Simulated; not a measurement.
**Run report: NbAgO3, molecular dynamics (part 2 of 2)**

NbAgO3 (20 atoms in the cell); DFT, r2SCAN, plane waves, PAW; cutoff 500 eV, 4×2×2 k-mesh, Fermi–Dirac smearing of 0.026 eV. The structure derives from a Materials Project entry. The run did not end well. The geometry comes from this level: r2SCAN. It belongs to a series of runs on one base structure; here: NVT, Nosé–Hoover thermostat at 300 K.

Geometry of the input (Å; fractional positions):
```
3.9615  0.0000  0.0000
0.0000  7.9229  0.0000
0.0000  0.0000  7.9229
Nb 0.0000  0.0000  0.0000
Ag 0.5000  0.2500  0.2500
O  0.5000  0.0000  0.0000
O  0.0000  0.2500  0.0000
O  0.0000  0.0000  0.2500
Nb 0.0000  0.0000  0.5000
Ag 0.5000  0.2500  0.7500
O  0.5000  0.0000  0.5000
O  0.0000  0.2500  0.5000
O  0.0000  0.0000  0.7500
Nb 0.0000  0.5000  0.0000
Ag 0.5000  0.7500  0.2500
O  0.5000  0.5000  0.0000
O  0.0000  0.7500  0.0000
O  0.0000  0.5000  0.2500
Nb 0.0000  0.5000  0.5000
Ag 0.5000  0.7500  0.7500
O  0.5000  0.5000  0.5000
O  0.0000  0.7500  0.5000
O  0.0000  0.5000  0.7500
```

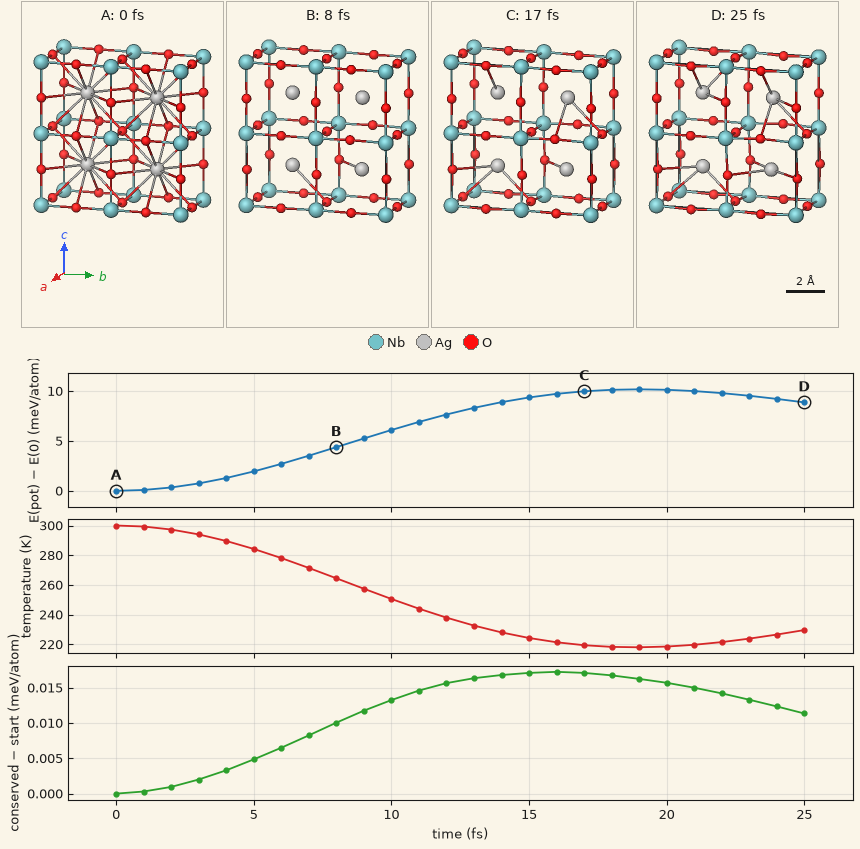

*Frames of the molecular dynamics (ball-and-stick, simulation cell, seen slightly off an axis) above the curves, on which the letters mark them.*

The trajectory kept here has 26 frames over 25 fs. The temperature starts at 300 K, ranges from 218 to 300 K and averages 223 K over the second half. The potential energy ends 8.9 meV/atom above its first value. The conserved quantity stays within 0.017 meV/atom. With the common drift removed, the root-mean-square displacement is 0.10 Å, and O5 has moved furthest (0.18 Å).

```
Step cancelled. What follows is not a result of the run: it is the report of the last solve that finished, which converged after 3 SCF iterations.
Free energy (F): -55502.826403 eV
Harris-Foulkes:  -55502.826403 eV  (|F-HF|=2.20e-9)
Internal energy: -55502.826403 eV  (E = F + TS)
E sigma→0 (E₀):  -55502.826403 eV
Fermi energy:    11.397770 eV
--- Per-component energies (eV) ---
  E_band       = -1875.470081
  E_kinetic    = 5802.773940
  E_local      = -17151.488470  (includes V_loc(G=0)·N_el)
  E_nonlocal   = 1366.773499
  E_hartree    = 6873.108361
  E_xc         = -2266.330155
  E_vxc        = -3253.360684  (∫ρ·V_xc dr)
  E_paw        = -29979.380410  (= ΣΔE_a)
  E_vpaw       = -2600.752898  (= ΣTr[D̂ρ^β])
  E_aug_tail   = 0.012600  (compensation charges beyond the density's cutoff)
  E_vtau       = 214.355353  (kinetic-family band-sum trace: ∫τ·v_τ [+ j·A + Jᵃ·Aᵃ] dr)
  E_ewald      = -20145.105511
  E_core_change = -3.190257  (= ΣΔE_core)
  E_smearing   = -0.000000  (= −TS)
  E_closure    = -0.000000  (closes the sum)
  Σ components = -55502.826403   (vs F -55502.826403, Δ=0.00e0)
--- Forces (eV/Å), atoms counted from 1 ---
  atom   1  Nb     0.19648083     0.66986548     0.48375520
  atom   2  Ag     0.10906509    -0.06039248     0.20481210
  atom   3  O     -0.09632102    -0.21246271    -0.23345170
  atom   4  O     -0.01519084     0.01588607     0.27630799
  atom   5  O      0.30991506    -0.31596251     0.22565228
  atom   6  Nb     0.18820149     0.19978727    -0.67051504
  atom   7  Ag     0.02489522    -0.00723691    -0.04194557
  atom   8  O      0.30756944    -0.23187251    -0.38582626
  atom   9  O     -0.25878125     0.43091034    -0.20885296
  atom  10  O     -0.50980137    -0.14808226     0.84513523
  atom  11  Nb     0.08683624    -0.32392557     0.05937065
  atom  12  Ag     0.06873353     0.14706907     0.10875994
  atom  13  O      0.30921131     0.22654598    -0.20217073
  atom  14  O     -0.27457211    -0.28511444    -0.16516597
  atom  15  O     -0.56115732    -0.19465914     0.44033450
  atom  16  Nb     0.20959120     0.05235280     0.11532296
  atom  17  Ag    -0.04832381    -0.07791287    -0.06557133
  atom  18  O     -0.04261606    -0.03750996     0.09804586
  atom  19  O     -0.05272877     0.06057111    -0.23611324
  atom  20  O      0.04901328     0.09211831    -0.64784373
  max |Σ_I F_I| component: 4.02e-5 eV/Å
End of that report.
Error: SIGTERM received: cancelled by the caller after 25 completed MD steps
```

**Trajectory as extended XYZ (Å, eV, eV/Å), 5 of the 26 frames kept, from step=0 to step=25**
```
20
Lattice="3.9615 0.0000 0.0000 0.0000 7.9229 0.0000 0.0000 0.0000 7.9229" Properties=species:S:1:pos:R:3:forces:R:3 step=0 time_fs=0.0 energy=-55503.00369 temperature=300.0
Nb    0.0000    0.0000    0.0000    0.0000   0.0000   0.0000
Ag    1.9807    1.9807    1.9807    0.0000   0.0000   0.0000
O     1.9807    0.0000    0.0000    0.0000   0.0000   0.0000
O     0.0000    1.9807    0.0000    0.0000   0.0000   0.0000
O     0.0000    0.0000    1.9807    0.0000   0.0000   0.0000
Nb    0.0000    0.0000    3.9615    0.0000   0.0000   0.0000
Ag    1.9807    1.9807    5.9422    0.0000   0.0000   0.0000
O     1.9807    0.0000    3.9615    0.0000   0.0000   0.0000
O     0.0000    1.9807    3.9615    0.0000   0.0000   0.0000
O     0.0000    0.0000    5.9422    0.0000   0.0000   0.0000
Nb    0.0000    3.9615    0.0000    0.0000   0.0000   0.0000
Ag    1.9807    5.9422    1.9807    0.0000   0.0000   0.0000
O     1.9807    3.9615    0.0000    0.0000   0.0000   0.0000
O     0.0000    5.9422    0.0000    0.0000   0.0000   0.0000
O     0.0000    3.9615    1.9807    0.0000   0.0000   0.0000
Nb    0.0000    3.9615    3.9615    0.0000   0.0000   0.0000
Ag    1.9807    5.9422    5.9422    0.0000   0.0000   0.0000
O     1.9807    3.9615    3.9615    0.0000   0.0000   0.0000
O     0.0000    5.9422    3.9615    0.0000   0.0000   0.0000
O     0.0000    3.9615    5.9422    0.0000   0.0000   0.0000
20
Lattice="3.9615 0.0000 0.0000 0.0000 7.9229 0.0000 0.0000 0.0000 7.9229" Properties=species:S:1:pos:R:3:forces:R:3 step=6 time_fs=6.0 energy=-55502.94973 temperature=278.1
Nb    0.0026    0.0004   -0.0038    0.0993   0.3057   0.1904
Ag    1.9642    1.9799    1.9541    0.0270   0.0047   0.0526
O     1.9690    0.0023    0.0241   -0.0641  -0.0739  -0.1699
O    -0.0112    1.9671   -0.0269   -0.0338   0.2225   0.0265
O    -0.0513    0.0110    1.9665    0.0637  -0.1233   0.3165
Nb   -0.0047   -0.0015    3.9711    0.0906   0.1998  -0.2332
Ag    1.9813    1.9843    5.9495    0.0083   0.0215  -0.0126
O     1.9484   -0.0044    3.9950    0.1594  -0.1535  -0.2147
O     0.0009    1.9816    3.9715   -0.1262  -0.4337  -0.1246
O     0.0048    0.0086    5.9113   -0.1961  -0.1010   0.4272
Nb    0.0116    3.9705    0.0041    0.0537  -0.1886   0.0372
Ag    1.9814    5.9271    1.9777    0.0106   0.0198   0.0381
O     1.9660    3.9267    0.0223    0.1799   0.0938  -0.0423
O     0.0076    5.9573   -0.0139   -0.1127  -0.3709  -0.1376
O     0.0301    3.9927    1.9754   -0.1876  -0.0874  -0.1154
Nb    0.0128    3.9606    3.9684    0.0781  -0.1442  -0.0018
Ag    1.9922    5.9574    5.9472   -0.0059  -0.0380  -0.0245
O     1.9766    3.9417    3.9428    0.0262  -0.0598   0.0231
O    -0.0155    5.8973    3.9906   -0.0550   0.8373  -0.0865
O    -0.0065    3.9496    5.9519   -0.0156   0.0692   0.0512
20
Lattice="3.9615 0.0000 0.0000 0.0000 7.9229 0.0000 0.0000 0.0000 7.9229" Properties=species:S:1:pos:R:3:forces:R:3 step=12 time_fs=12.0 energy=-55502.85069 temperature=238.0
Nb    0.0055    0.0018   -0.0069    0.1803   0.5558   0.3809
Ag    1.9478    1.9791    1.9276    0.0522  -0.0076   0.1043
O     1.9559    0.0031    0.0445   -0.1287  -0.1374  -0.2908
O    -0.0230    1.9580   -0.0532   -0.0516   0.2851   0.0678
O    -0.1012    0.0194    1.9588    0.1418  -0.2205   0.4152
Nb   -0.0090   -0.0023    3.9799    0.1399   0.3703  -0.5108
Ag    1.9820    1.9879    5.9567    0.0161   0.0292  -0.0236
O     1.9195   -0.0120    4.0240    0.3159  -0.2692  -0.3806
O    -0.0009    1.9737    3.9788   -0.2282  -0.4674  -0.2116
O     0.0055    0.0151    5.8897   -0.3711  -0.1775   0.9036
Nb    0.0234    3.9788    0.0082    0.0788  -0.3081   0.0504
Ag    1.9820    5.9122    1.9749    0.0266   0.0521   0.0653
O     1.9551    3.8939    0.0437    0.3272   0.1593  -0.0987
O     0.0128    5.9646   -0.0307   -0.1999  -0.5685  -0.2310
O     0.0562    4.0221    1.9679   -0.3649  -0.1420  -0.0124
Nb    0.0259    3.9593    3.9754    0.1560  -0.2957   0.0051
Ag    2.0036    5.9725    5.9522   -0.0143  -0.0624  -0.0405
O     1.9731    3.9207    3.9247    0.0389  -0.0871   0.0411
O    -0.0322    5.8697    4.0179   -0.0981   1.1715  -0.1400
O    -0.0133    3.9391    5.9624   -0.0169   0.1198  -0.0935
20
Lattice="3.9615 0.0000 0.0000 0.0000 7.9229 0.0000 0.0000 0.0000 7.9229" Properties=species:S:1:pos:R:3:forces:R:3 step=19 time_fs=19.0 energy=-55502.80020 temperature=218.0
Nb    0.0098    0.0062   -0.0087    0.2286   0.6915   0.4990
Ag    1.9289    1.9780    1.8971    0.0821  -0.0372   0.1580
O     1.9371    0.0002    0.0606   -0.1588  -0.1887  -0.3186
O    -0.0383    1.9547   -0.0819   -0.0457   0.1584   0.1611
O    -0.1554    0.0232    1.9607    0.2370  -0.2921   0.3211
Nb   -0.0134   -0.0016    3.9877    0.1593   0.3638  -0.7088
Ag    1.9828    1.9922    5.9651    0.0225   0.0143  -0.0320
O     1.8945   -0.0282    4.0474    0.4048  -0.3050  -0.4507
O    -0.0093    1.9532    3.9816   -0.2806   0.0004  -0.2452
O    -0.0040    0.0179    5.8894   -0.4975  -0.1959   1.1663
Nb    0.0376    3.9870    0.0134    0.0795  -0.3535   0.0474
Ag    1.9829    5.8949    1.9718    0.0493   0.1045   0.0882
O     1.9514    3.8600    0.0659    0.3950   0.2037  -0.1630
O     0.0134    5.9581   -0.0565   -0.2623  -0.4930  -0.2429
O     0.0765    4.0526    1.9597   -0.5136  -0.1780   0.3114
Nb    0.0419    3.9564    3.9835    0.2139  -0.2090   0.0540
Ag    2.0169    5.9899    5.9578   -0.0293  -0.0713  -0.0533
O     1.9699    3.8938    3.9047    0.0086  -0.0758   0.0678
O    -0.0542    5.8678    4.0459   -0.1008   0.7310  -0.1946
O    -0.0216    3.9302    5.9712    0.0079   0.1319  -0.4653
20
Lattice="3.9615 0.0000 0.0000 0.0000 7.9229 0.0000 0.0000 0.0000 7.9229" Properties=species:S:1:pos:R:3:forces:R:3 step=25 time_fs=25.0 energy=-55502.82640 temperature=229.6
Nb    0.0143    0.0127   -0.0082    0.1965   0.6699   0.4838
Ag    1.9129    1.9771    1.8714    0.1091  -0.0604   0.2048
O     1.9174   -0.0067    0.0670   -0.0963  -0.2125  -0.2335
O    -0.0524    1.9558   -0.1028   -0.0152   0.0159   0.2763
O    -0.1965    0.0196    1.9701    0.3099  -0.3160   0.2257
Nb   -0.0166    0.0005    3.9917    0.1882   0.1998  -0.6705
Ag    1.9836    1.9959    5.9722    0.0249  -0.0072  -0.0419
O     1.8821   -0.0491    4.0572    0.3076  -0.2319  -0.3858
O    -0.0229    1.9350    3.9784   -0.2588   0.4309  -0.2089
O    -0.0236    0.0158    5.9154   -0.5098  -0.1481   0.8451
Nb    0.0501    3.9927    0.0179    0.0868  -0.3239   0.0594
Ag    1.9838    5.8804    1.9694    0.0687   0.1471   0.1088
O     1.9571    3.8357    0.0812    0.3092   0.2265  -0.2022
O     0.0079    5.9410   -0.0843   -0.2746  -0.2851  -0.1652
O     0.0822    4.0746    1.9593   -0.5612  -0.1947   0.4403
Nb    0.0565    3.9531    3.9908    0.2096   0.0524   0.1153
Ag    2.0282    6.0046    5.9624   -0.0483  -0.0779  -0.0656
O     1.9674    3.8690    3.8891   -0.0426  -0.0375   0.0980
O    -0.0755    5.8835    4.0654   -0.0527   0.0606  -0.2361
O    -0.0285    3.9256    5.9685    0.0490   0.0921  -0.6478
```

**What the run reported**

- outcome: stopped at the time limit
- mean temperature over the second half: 223 K
- trajectory: 25 steps, 25 fs
- ensemble: nvt_nose_hoover
- temperature in the input: 300 K
- time step: 1.0 fs
- space group of the start (tolerance 0.01 Å): Pm-3m (221)
- hardware: 4 threads of Arm Neoverse N1, 60 GiB of memory available, shared host
- wall time: 7.6 min (CPU time 29 min)
- peak memory: 1.6 GiB

**Diagnosis**

The run was cut off by its time limit, so the output is incomplete.
